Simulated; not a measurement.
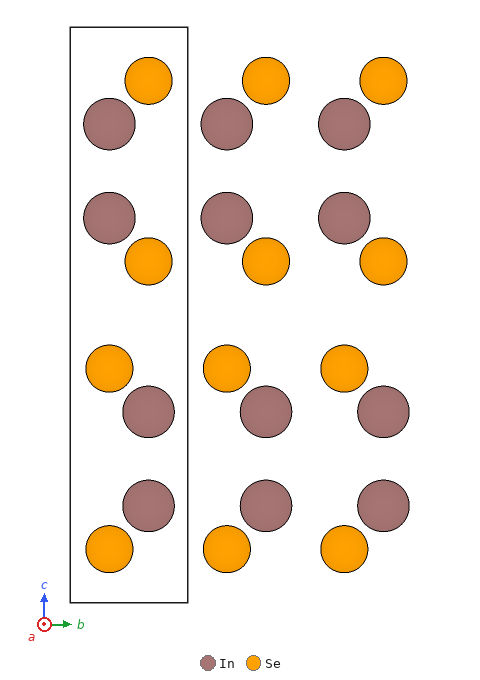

The picture looks along a close-packed row of the hexagonal mesh; c points upwards. Every atom sits on one of the three columns of the mesh; call them A, B, C in the order in which they first turn up. The sequence starts with the first layer at or above the cell's origin.

InSe (space group P6_3/mmc, No. 194). Coordinates: coordinates from a relaxation with DFT PBEsol, scalar-relativistic, plane waves, PAW.

### Give the sequence of layers in one repeat, with element and column.

Se(A) – In(B) – In(B) – Se(A) – Se(B) – In(A) – In(A) – Se(B) (eight layers in 17.00 Å).

A run of the PBEsol cell relaxation behind this took 67 s of wall time on 2 threads of Intel Xeon Platinum 8488C (Sapphire Rapids). Shared host; development build.
